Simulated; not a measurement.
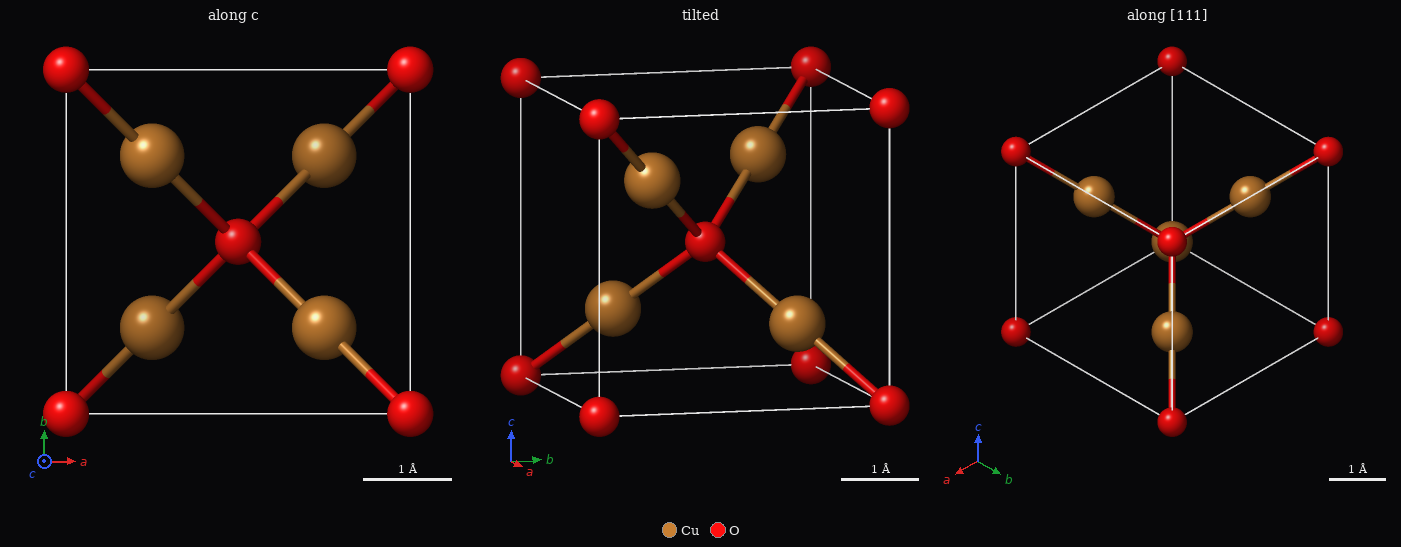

The figure gives a ball-and-stick picture of the atoms, viewed along the c axis, slightly off an axis and along [111]. The conventional unit cell is drawn as a box.

Bond cut-offs: Cu–O up to 2.16 Å (cut-off distances).

Which compound is drawn?

Cu2O. The cell holds 4 Cu, 2 O, counting shared atoms by their share.

What space-group symmetry does the structure have?

Pn-3m (No. 224), with Cu on 4b and O on 2a.

Which textbook structure type do you recognise?

Cuprite (Cu₂O) type.

The structure comes from a structure as deposited in the Crystallography Open Database. The cell was then strained or its atoms displaced on purpose. An electronic-structure calculation with the program was run on it.

At this level of theory the run's own cell isn't at rest (compressed, at 51 GPa), so its distances can differ from those at equilibrium, the more so the softer the solid.

The PBE single point behind this (6 atoms in its input) needed 11 s (wall time) on 2 threads of Intel Xeon at 2.5 GHz (Skylake/Cascade Lake), with a peak memory of 0.41 GiB. The host was shared, so the time is rough. The program was a development build.
